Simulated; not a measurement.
```xyz
4
Lattice="3.3014 0.0000 0.0000 -1.6507 2.8591 0.0000 0.0000 0.0000 4.1400" Properties=species:S:1:pos:R:3 pbc="T T T"
Al    0.0000    1.9061    3.1050
Al    1.6507    0.9530    1.0350
N     0.0000    1.9061    1.0350
N     1.6507    0.9530    3.1050
```

Space group P6₃/mmc; a cell that goes back to a database of computed crystals (as listed there, or changed since), not necessarily the ambient phase; PAW files of the earlier set (soft_1).

The calculation used DFT PBEsol, scalar-relativistic, plane waves, PAW.

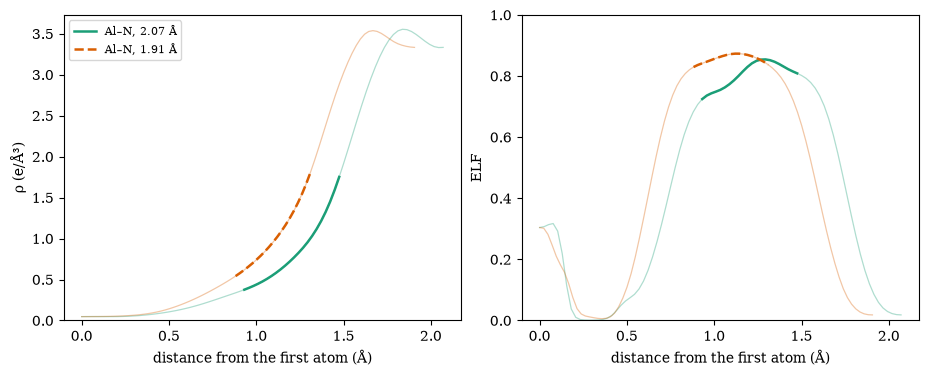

AlN. Valence electron density and electron localisation function along straight lines between neighbouring atoms. Thin, pale parts lie inside the atomic spheres.

The density is the valence pseudo-density of a PAW calculation; it isn't the true density close to the nuclei.

Question: Compare the contacts.

Answer: Al–N (2.07 Å): ρ is about 0.48 e/Å³ halfway; the ELF peaks at about 0.85 in the valence shell of N, 0.8 Å from its nucleus, and is about 0.75 at the midpoint.
Al–N (1.91 Å): ρ is about 0.65 e/Å³ halfway; the ELF peaks at about 0.85 in the valence shell of N, 0.8 Å from its nucleus, and is about 0.85 at the midpoint.

Timing: a run of the PBEsol cell relaxation behind this (4 atoms in its input) took 3.6 s of wall time on one thread of AMD EPYC 9R45 (Zen 5), with a peak memory of 0.39 GiB. Launch command: `dft run input.yaml --threads 1 --pin off --max-ram 2048MiB --backend cpu --events-out ev --progress --plain --runs-dir out`. The host was shared, so the time is rough. The program was a development build.
